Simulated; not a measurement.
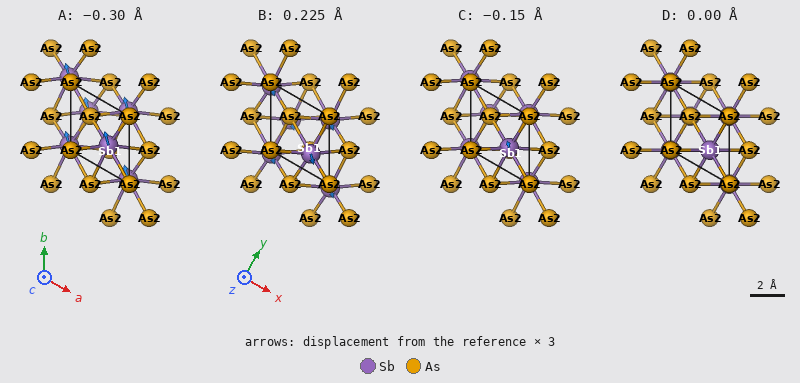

Energy scan for a crystal of SbAs (R-3m), in which the whole Sb sublattice is shifted rigidly, along Cartesian [1 -1 0], all else fixed. Style: ball-and-stick. Shown: the conventional cell (3 times the calculation's cell), repeated 1 × 1 × 1 with one cell outlined, along the c axis. Blue arrows: displacements from the reference. Lengths and directions refer to the drawn axes.

All numbers below come from DFT PBEsol, scalar-relativistic, plane waves, PAW. Set-up: plane-wave cutoff 420 eV; k-point mesh 12 × 12 × 12; occupations gaussian; smearing width 0.15 eV; no spin polarisation. Energies (free energies at the smearing named) are counted from the cell as listed in its source, which wasn't relaxed.

Rank the frames from lowest to highest energy.

Lowest first: A (the displacement −0.30 Å, −40.8 meV/cell), B (the displacement 0.225 Å, −37.1 meV/cell), C (the displacement −0.15 Å, −21.8 meV/cell), D (the displacement 0.00 Å, 0.0 meV/cell). Over the whole scan: the lowest computed point lies at the displacement 0.2625 Å (−41.1 meV/cell). A local maximum lies at 0.00 Å (0.0 meV/cell). The end points stand at −40.8 meV/cell (−0.30 Å) and −40.8 meV/cell (0.30 Å). The curve is a double well: the distortion gains at least 41.1 meV/cell. The distortion takes the space group from R-3m to P1.

Run times: 7 of the runs behind this (PBEsol single point; inputs of 2 atoms) needed 13 s to 1.9 min of wall time each (median 75 s), on one thread of Arm Neoverse V1. Launch command: `dft run input.yaml --threads 1 --pin off --max-ram 2560MiB --backend cpu --events-out ev --progress --plain --runs-dir out`. The hosts were shared, and the program was a development build.
